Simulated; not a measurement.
Single-point calculation, with input and output: EuCuSF (part 1 of 2)

System: EuCuSF (P4/nmm, 16 atoms in the cell).
Method: DFT PBEsol+U, scalar-relativistic, plane waves, PAW, Ueff = 5 eV on Eu f; Ueff = 7 eV on Cu d, spin-polarised.

The structure derives from an entry of the Crystallography Open Database. It belongs to a series of runs on one base structure; here: the perfect crystal in a cell of 16 atoms. Figures and captions count atoms from 1; the log counts them from 0 in places.

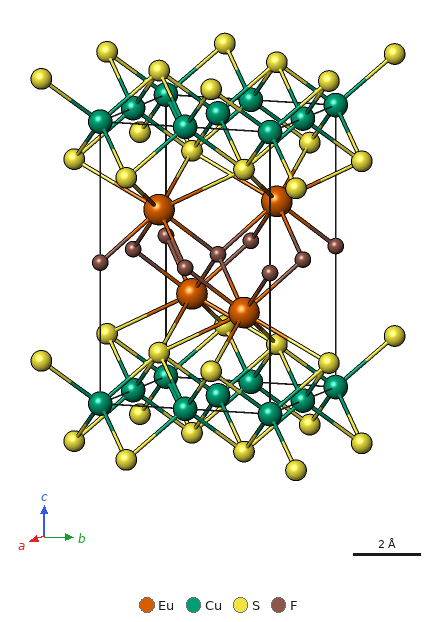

Figure 1. The structure as given in the input (ball-and-stick view of the cell of the calculation, seen slightly off an axis; bonded neighbours outside the cell are drawn too). An atom can appear more than once, as a periodic image. Near neighbours in the periodic cell (some may lie outside the picture): Eu has 4 F at 2.45 Å and 4 S at 3.08 Å; Cu has 4 S at 2.42 Å; S has 4 Cu at 2.42 Å and 4 Eu at 3.08 Å; F has 4 Eu at 2.45 Å.

## Key numbers

```csv
quantity,value
outcome,converged
space group (tolerance 0.01 Å),P4/nmm (129)
electrons treated,196
free energy,−67773.0199 eV
Fermi energy,12.264 eV
gap on the k-point mesh,1.94 eV
net moment of the cell,28.00 μB
integrated absolute moment,28.37 μB
pressure,0.00 GPa
largest force (length of the vector),0.009 eV/Å
hardware,"8 threads of Intel Xeon (Granite Rapids), 32 GiB of memory available, shared host"
wall time,3.5 s (CPU time 23 s)
peak memory,1.3 GiB
```

## Notes

The electronic state found may not be the lowest one. DFT+U on an f shell has many self-consistent states, and spin–orbit coupling is left out here.

## Input file
```yaml
crystal:
  lattice:
    - [-3.8883901954, 3.8883901954, 0.0]
    - [-3.8883901954, -3.8883901954, 0.0]
    - [0.0, 0.0, 8.6283082064]
  atoms:
    - { symbol: Eu, position: [0.25, 0.25, 0.3267895069], spin: 7.38 }
    - { symbol: Eu, position: [0.75, 0.75, 0.3267895069], spin: 7.38 }
    - { symbol: Eu, position: [0.75, 0.25, 0.6732104931], spin: 7.38 }
    - { symbol: Eu, position: [0.25, 0.75, 0.6732104931], spin: 7.38 }
    - { symbol: Cu, position: [0.5, 1.0, 0.0] }
    - { symbol: Cu, position: [0.0, 0.5, 0.0] }
    - { symbol: Cu, position: [0.5, 0.5, 0.0] }
    - { symbol: Cu, position: [0.0, 0.0, 0.0] }
    - { symbol: S, position: [0.25, 0.25, 0.8337162607] }
    - { symbol: S, position: [0.75, 0.75, 0.8337162607] }
    - { symbol: S, position: [0.25, 0.75, 0.1662837393] }
    - { symbol: S, position: [0.75, 0.25, 0.1662837393] }
    - { symbol: F, position: [0.5, 1.0, 0.5] }
    - { symbol: F, position: [0.0, 0.5, 0.5] }
    - { symbol: F, position: [0.0, 0.0, 0.5] }
    - { symbol: F, position: [0.5, 0.5, 0.5] }
basis:
  ecutwfc: 420
  xc_grid: 2
kpoints:
  mp_grid: { grid: [3, 3, 2], shift: [0.0, 0.0, 0.5] }
hamiltonian:
  xc: pbesol
  hubbard:
    sites:
      - { species: Eu, l: f, u_eff: 5.0 }
      - { species: Cu, l: d, u_eff: 7.0 }
scf:
  occupations: { method: gaussian, width: 0.02 }
  lower_state_search: "off"
output:
  forces: true
  stress: true
  eigenvalues: true
  populations: true
  hubbard: { sites: [{ species: Eu, l: f }] }
  write_density: true
  write_potential: true
  elf: true
  volumetric_format: npy
magnetization:
  spin_polarized: true
```

Run as:
```bash
dft run input.yaml --threads 8 --pin off --max-ram 14336MiB --backend cpu --events-out ev --progress --plain --runs-dir out
```

## Log
```
Eu: projections on atomic orbitals take those of the free atom [Kr 4d10] 4f7 5s2 5p6 5d0 6s2, of charge +0.00 (hamiltonian.pseudopotentials.projection_atoms); the dataset's partial waves leave at most 1.0e-3 of an orbital's norm unspanned inside its sphere
Cu: projections on atomic orbitals take those of the free atom [Ne] 3s2 3p6 3d10 4s1, of charge +0.00 (hamiltonian.pseudopotentials.projection_atoms); the dataset's partial waves leave at most 2.0e-6 of an orbital's norm unspanned inside its sphere
S: projections on atomic orbitals take those of the free atom [Ne] 3s2 3p4, of charge +0.00 (hamiltonian.pseudopotentials.projection_atoms); the dataset's partial waves leave at most 1.6e-7 of an orbital's norm unspanned inside its sphere
F: projections on atomic orbitals take those of the free atom [He] 2s2 2p5, of charge +0.00 (hamiltonian.pseudopotentials.projection_atoms); the dataset's partial waves leave at most 1.6e-8 of an orbital's norm unspanned inside its sphere
Engine: dft, x86_64-unknown-linux-gnu
Pseudopotentials: kind: paw
Pseudopotential: Eu, paw, valence charge 17, recommended cutoff 420 eV (normal), Eu.paw
Pseudopotential: Cu, paw, valence charge 19, recommended cutoff 420 eV (normal), Cu.paw
Pseudopotential: S, paw, valence charge 6, recommended cutoff 420 eV (normal), S.paw
Pseudopotential: F, paw, valence charge 7, recommended cutoff 420 eV (normal), F.paw
Functional definition: PBEsol
  exchange = pbesol_x
  correlation = pbesol_c
Crystal: 16 atoms, lattice volume = 260.913 Å³
Basis set: ecut = 420 eV, 5065 PW (Γ), exchange–correlation on 80×80×120 points (8 copies of the dense FFT grid, shifted against one another)
Bands: 136, of which v1, the nominal top of the filled ones, is band 98 counted from 1 (97 counted from 0)
Symmetry: 32 space group operations
Space group: P4/nmm (ITA 129), of the structure as read, at distance tolerance 6.4e-5 Å
Magnetic group: BNS 129.411 (UNI 1071), of the structure as read, at distance tolerance 6.4e-5 Å
k-points: 3 of 18
Non-local potential: Eu, projectors of the file, l = 0: 3, l = 1: 2, l = 2: 2, l = 3: 3
Non-local potential: Cu, projectors of the file, l = 0: 3, l = 1: 2, l = 2: 3, l = 3: 1
Non-local potential: S, projectors of the file, l = 0: 2, l = 1: 2, l = 2: 2
Non-local potential: F, projectors of the file, l = 0: 2, l = 1: 2, l = 2: 1
PAW form: soft (Blöchl's): semilocal exchange-correlation on the pseudo side does not see the compensation charge
PAW frozen core: Eu, regenerated for the run's functional, and the local potential with it (the file was generated under x = pbe(κ = 0.804, μ = 0.2195149727645171), c = pbe(β = 0.06672455060314922))
PAW frozen core: Cu, regenerated for the run's functional, and the local potential with it (the file was generated under x = pbe(κ = 0.804, μ = 0.2195149727645171), c = pbe(β = 0.06672455060314922))
PAW frozen core: S, regenerated for the run's functional, and the local potential with it (the file was generated under x = pbe(κ = 0.804, μ = 0.2195149727645171), c = pbe(β = 0.06672455060314922))
PAW frozen core: F, regenerated for the run's functional, and the local potential with it (the file was generated under x = pbe(κ = 0.804, μ = 0.2195149727645171), c = pbe(β = 0.06672455060314922))
PAW one-centre angular grid: Eu, 590 points (default); XC on 64 Gauss nodes
PAW one-centre angular grid: Cu, 590 points (default); XC on 64 Gauss nodes
PAW one-centre angular grid: S, 110 points (default); XC on 64 Gauss nodes
PAW one-centre angular grid: F, 110 points (default); XC on 64 Gauss nodes
Initial density: superposition of atomic densities (chi_scale 0.1, normalization cell, long waves kept whole (reshape's long-wave potential 6.18 eV rms))
Starting moments: Σ|m| = 29.52 μB on 4 of 16 sites
Initial wavefunctions: pseudopotential atomic-orbital guess
Functional: x = pbesol(κ = 0.804, μ = 0.12345679012345678), c = pbesol(β = 0.046)
SCF iter   1: F=—  HF=-68032.426949 eV  |F-HF|=—  |Δ(HF+E_count)|=         —  Δρ=3.61e-1 (↑3.61e-1 ↓3.48e-1)  dr2=3.85e3  dr2_m=8.94e1  M=27.556 μB ∫|m|=28.026 μB  β_m=1.00  ethr=3.10e-3  ⟨swp⟩=11.7  Hψ=4872  notcnv=0  defer=4
preconditioner: auto → Resta (q_TF=auto, 2.601 Å⁻¹)  ε∞=4.1  [insulator: Δε(μ)=0.054 eV  Ē_g=16.423 eV  σ=0.020 eV  W_gap=0.94  n_scr=74 (ndim 8)  ℏωp=28.7 eV  f_vac=0.000  D(μ)=4.17/eV (n_scr^D=20)  ε∞_Penn≈4.1]
spin=Collinear: Resta preconditioning applied to the charge; magnetization (m = ρ↑ − ρ↓) channel mixes plain (no charge-response kernel on spin).
SCF iter   2: F=—  HF=-67776.043516 eV  |F-HF|=—  |Δ(HF+E_count)|=    2.56e2  Δρ=1.40e-1 (↑1.40e-1 ↓1.25e-1)  dr2=1.04e2  dr2_m=4.27e0  M=28.000 μB ∫|m|=28.624 μB  β_m=1.00  ethr=3.10e-3  ⟨swp⟩=12.8  Hψ=6182  notcnv=0  defer=153
SCF iter   3: F=—  HF=-67761.668880 eV  |F-HF|=—  |Δ(HF+E_count)|=    1.44e1  Δρ=6.83e-2 (↑6.83e-2 ↓6.25e-2)  dr2=3.22e1  dr2_m=4.25e-1  M=28.000 μB ∫|m|=28.425 μB  β_m=1.00  ethr=3.10e-3  ⟨swp⟩=10.2  Hψ=3732  notcnv=0  defer=135
SCF iter   4: F=—  HF=-67762.678441 eV  |F-HF|=—  |Δ(HF+E_count)|=    1.01e0  Δρ=2.10e-2 (↑2.10e-2 ↓1.98e-2)  dr2=1.54e0  dr2_m=3.25e-2  M=28.000 μB ∫|m|=28.338 μB  β_m=0.30  ethr=3.10e-3  ⟨swp⟩=10.3  Hψ=2908  notcnv=0  defer=127
Mixer restart at iter 4: flushing history
spin-set hold released at iteration 4 (site moments contracting): the magnetisation degrees of freedom join the quasi-Newton model from the next iteration; the mixer history was flushed
SCF iter   5: F=—  HF=-67768.225273 eV  |F-HF|=—  |Δ(HF+E_count)|=    5.55e0  Δρ=1.20e-2 (↑1.20e-2 ↓1.19e-2)  dr2=6.35e-1  dr2_m=2.82e-2  M=28.000 μB ∫|m|=28.350 μB  β_m=0.63  ethr=7.86e-4  ⟨swp⟩=4.0  Hψ=1608  notcnv=0  defer=125
SCF iter   6: F=—  HF=-67773.075426 eV  |F-HF|=—  |Δ(HF+E_count)|=    4.85e0  Δρ=1.08e-2 (↑1.08e-2 ↓6.56e-3)  dr2=2.87e-1  dr2_m=6.37e-2  M=28.000 μB ∫|m|=28.325 μB  β_m=0.56  ethr=3.24e-4  ⟨swp⟩=7.2  Hψ=1675  notcnv=0  defer=125
SCF iter   7: F=—  HF=-67773.007464 eV  |F-HF|=—  |Δ(HF+E_count)|=   6.80e-2  Δρ=1.87e-3 (↑1.83e-3 ↓1.87e-3)  dr2=1.78e-2  dr2_m=4.12e-3  M=28.000 μB ∫|m|=28.351 μB  β_m=0.67  ethr=1.47e-4  ⟨swp⟩=6.3  Hψ=1741  notcnv=0  defer=121
SCF iter   8: F=—  HF=-67773.022467 eV  |F-HF|=—  |Δ(HF+E_count)|=   1.50e-2  Δρ=1.94e-3 (↑1.94e-3 ↓1.63e-3)  dr2=1.90e-2  dr2_m=1.07e-3  M=28.000 μB ∫|m|=28.355 μB  β_m=0.60  ethr=9.11e-6  ⟨swp⟩=4.7  Hψ=1547  notcnv=0  defer=121
SCF iter   9: F=—  HF=-67773.020014 eV  |F-HF|=—  |Δ(HF+E_count)|=   2.45e-3  Δρ=7.94e-4 (↑7.94e-4 ↓7.41e-4)  dr2=4.06e-3  dr2_m=7.17e-5  M=28.000 μB ∫|m|=28.359 μB  β_m=0.54  ethr=9.11e-6  ⟨swp⟩=4.0  Hψ=1502  notcnv=0  defer=122
SCF iter  10: F=—  HF=-67773.019764 eV  |F-HF|=—  |Δ(HF+E_count)|=   2.51e-4  Δρ=2.59e-4 (↑2.54e-4 ↓2.59e-4)  dr2=6.06e-4  dr2_m=2.70e-6  M=28.000 μB ∫|m|=28.362 μB  β_m=0.74  ethr=2.07e-6  ⟨swp⟩=3.0  Hψ=1270  notcnv=0  defer=121
SCF iter  11: F=—  HF=-67773.020107 eV  |F-HF|=—  |Δ(HF+E_count)|=   3.43e-4  Δρ=1.18e-4 (↑1.18e-4 ↓1.06e-4)  dr2=1.12e-4  dr2_m=1.10e-6  M=28.000 μB ∫|m|=28.364 μB  β_m=0.75  ethr=3.09e-7  ⟨swp⟩=2.0  Hψ=1267  notcnv=0  defer=121
SCF iter  12: F=—  HF=-67773.020095 eV  |F-HF|=—  |Δ(HF+E_count)|=   1.22e-5  Δρ=2.96e-5 (↑2.96e-5 ↓2.93e-5)  dr2=6.86e-6  dr2_m=2.49e-7  M=28.000 μB ∫|m|=28.365 μB  β_m=0.88  ethr=5.74e-8  ⟨swp⟩=2.0  Hψ=1311  notcnv=0  defer=121
SCF iter  13: F=—  HF=-67773.019898 eV  |F-HF|=—  |Δ(HF+E_count)|=   1.97e-4  Δρ=7.77e-6 (↑7.77e-6 ↓5.72e-6)  dr2=4.89e-7  dr2_m=3.90e-8  M=28.000 μB ∫|m|=28.365 μB  β_m=0.94  ethr=3.50e-9  ⟨swp⟩=2.0  Hψ=1092  notcnv=0  defer=121
SCF iter  14: F=-67773.019898 eV  HF=-67773.019898 eV  |F-HF|=3.41e-9  |Δ(HF+E_count)|=   2.17e-7  Δρ=1.68e-6 (↑1.66e-6 ↓1.68e-6)  dr2=3.01e-8  dr2_m=2.17e-10  M=28.000 μB ∫|m|=28.365 μB  ethr=5.10e-11  ⟨swp⟩=23.3  Hψ=8985  notcnv=0
SCF 1 converged in 14 iterations: F = -67773.019898 eV  dr2 = 3.01e-8
  greatest PAW one-centre occupation: 1.000 electrons in one spin orbital (limit 2), on the Eu atom at site 3 (counted from 0), in its partial waves of l = 0
```

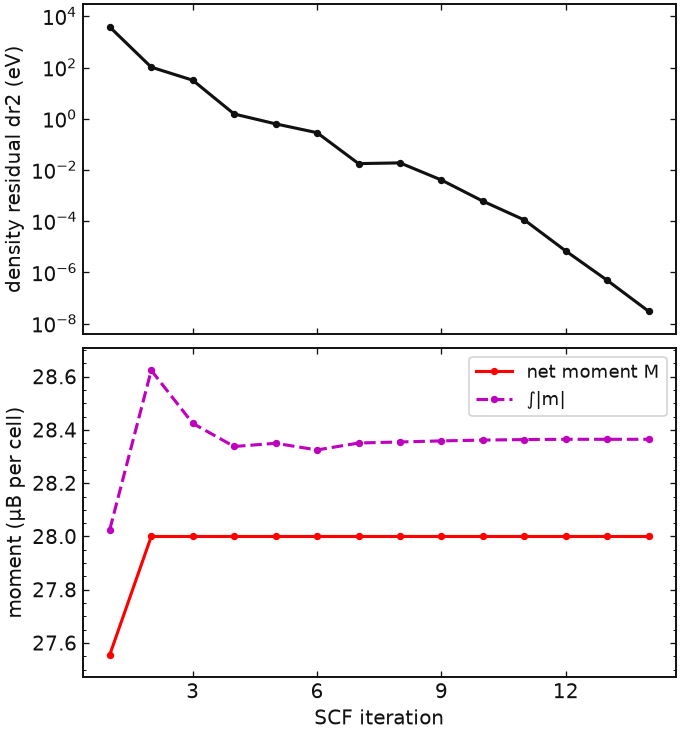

Figure 2. Convergence of the self-consistent field: density residual dr2 and magnetic moment against the SCF iteration. The residual falls almost steadily, with no more than small rises. The net moment goes from 27.6 to 28.0 μB per cell.

```
SCF converged after 14 iterations
Magnetization: 28.0000 μB (112.0000 up, 84.0000 down)
Absolute magnetization: 28.3676 μB (∫|ρ↑−ρ↓|, with the PAW one-centre terms)
Spin contamination: 0.0277 ħ² per cell (⟨S²⟩ above its minimum at these occupations)
Per-site moments (μB) at R_I (Å): [(6.707254202438409, 1.0115476727052128), (6.707254202438407, 1.0115476727052128), (6.707254202438407, 1.0115476727052128), (6.707254202438408, 1.0115476727052128), (-0.0022052504902474366, 0.9967142627040608), (-0.002205250490247436, 0.9967142627040608), (-0.002205250490247574, 0.9967142627040608), (-0.0022052504902475745, 0.9967142627040608), (-0.020421930618664232, 0.9967142627040608), (-0.020421930618664156, 0.9967142627040608), (-0.020421930618663254, 0.9967142627040609), (-0.020421930618663316, 0.9967142627040609), (-0.008947153291153469, 1.0115476727052128), (-0.008947153291153469, 1.0115476727052128), (-0.008947153291153373, 1.0115476727052128), (-0.008947153291153379, 1.0115476727052128)]
Free energy (F): -67773.019898 eV
Harris-Foulkes:  -67773.019898 eV  (|F-HF|=3.41e-9)
Internal energy: -67773.019898 eV  (E = F + TS)
E sigma→0 (E₀):  -67773.019898 eV
Fermi energy:    12.264272 eV
--- Per-component energies (eV) ---
  E_band       = -1705.788651
  E_kinetic    = 3870.198770
  E_local      = -32198.694612  (includes V_loc(G=0)·N_el)
  E_nonlocal   = 3975.541089
  E_hartree    = 13987.694077
  E_xc         = -1756.252138
  E_vxc        = -2023.287297  (∫ρ·V_xc dr)
  E_hubbard    = 2.144942  (on-site DFT+U / exact-exchange correction)
  E_vhub       = -203.986171  (the Hubbard potential's part of the band-sum identity)
  E_paw        = -34838.242305  (= ΣΔE_a)
  E_vpaw       = -3100.931835  (= ΣTr[D̂ρ^β])
  E_aug_tail   = 0.009293  (compensation charges beyond the density's cutoff)
  E_ewald      = -20819.008714
  E_core_change = 3.589701  (= ΣΔE_core)
  E_smearing   = -0.000000  (= −TS)
  E_closure    = 0.000000  (closes the sum)
  Σ components = -67773.019898   (vs F -67773.019898, Δ=0.00e0)
--- Forces (eV/Å), atoms counted from 1 ---
  atom   1  Eu     0.00000000    -0.00000000     0.00873655
  atom   2  Eu     0.00000000    -0.00000000     0.00873655
  atom   3  Eu     0.00000000    -0.00000000    -0.00873655
  atom   4  Eu     0.00000000    -0.00000000    -0.00873655
  atom   5  Cu    -0.00000000    -0.00000000     0.00000000
  atom   6  Cu    -0.00000000    -0.00000000     0.00000000
  atom   7  Cu    -0.00000000    -0.00000000     0.00000000
  atom   8  Cu    -0.00000000    -0.00000000     0.00000000
  atom   9  S     -0.00000000     0.00000000     0.00216972
  atom  10  S     -0.00000000     0.00000000     0.00216972
  atom  11  S      0.00000000     0.00000000    -0.00216972
  atom  12  S      0.00000000     0.00000000    -0.00216972
  atom  13  F      0.00000000     0.00000000    -0.00000000
  atom  14  F      0.00000000     0.00000000     0.00000000
  atom  15  F      0.00000000     0.00000000     0.00000000
  atom  16  F      0.00000000     0.00000000    -0.00000000
  max |Σ_I F_I| component: 2.39e-18 eV/Å
--- Stress (GPa, compression-positive) ---
       -0.003293       0.000000       0.000000
        0.000000      -0.003293       0.000000
        0.000000       0.000000       0.001907
  P = ⅓ Tr σ = -0.0016 GPa (-0.016 kbar)
--- Band table (eV; the first three rows and the last of 6) ---
  k-point 0 ↑: bands = ["-99.0550", "-99.0550", "-99.0549", "-99.0516", "-56.6409", "-56.6409", "-56.6385", "-56.6385", "-56.6323", "-56.6301", "-56.6301", "-56.6279", "-56.6153", "-56.6153", "-56.6133", "-56.6133", "-28.1478", "-28.1202", "-28.1016", "-28.1016", "-12.8458", "-12.6334", "-12.6334", "-12.1482", "-7.2303", "-7.2303", "-7.1026", "-7.1026", "-7.0710", "-7.0370", "-7.0370", "-6.9351", "-6.9351", "-6.7892", "-6.7892", "-6.7146", "-1.9765", "-1.4308", "-1.3122", "-1.3122", "4.7220", "4.9201", "4.9201", "5.0475", "5.0475", "5.1874", "5.1931", "5.1931", "5.5055", "5.5876", "5.5876", "5.7787", "5.8299", "6.0161", "6.0161", "6.3771", "6.3771", "6.4493", "6.4493", "6.4622", "6.4622", "6.6098", "6.6098", "6.7533", "6.7533", "6.7865", "6.7865", "6.8797", "7.1348", "7.1348", "7.3786", "7.7629", "7.8074", "8.0331", "8.0331", "8.0431", "8.0431", "8.5540", "8.5540", "8.7591", "8.7591", "9.7784", "10.4076", "10.4076", "10.8101", "10.8101", "10.8383", "10.8608", "10.8773", "10.8773", "10.8850", "10.9102", "10.9102", "10.9159", "10.9159", "10.9253", "10.9661", "10.9661", "10.9712", "10.9712", "10.9902", "10.9902", "10.9914", "11.0244", "11.0244", "11.0421", "11.0692", "11.0692", "11.1197", "11.1197", "11.2945", "11.2945", "13.2339", "13.4201", "14.0273", "14.2843", "14.4443", "14.4443", "15.8192", "15.8192", "15.8614", "16.2854", "16.4203", "16.8194", "16.8194", "16.9233", "17.2530", "17.2530", "17.4622", "17.6107", "17.6107", "17.6244", "17.9137", "17.9137", "18.3497", "18.3497"]
```
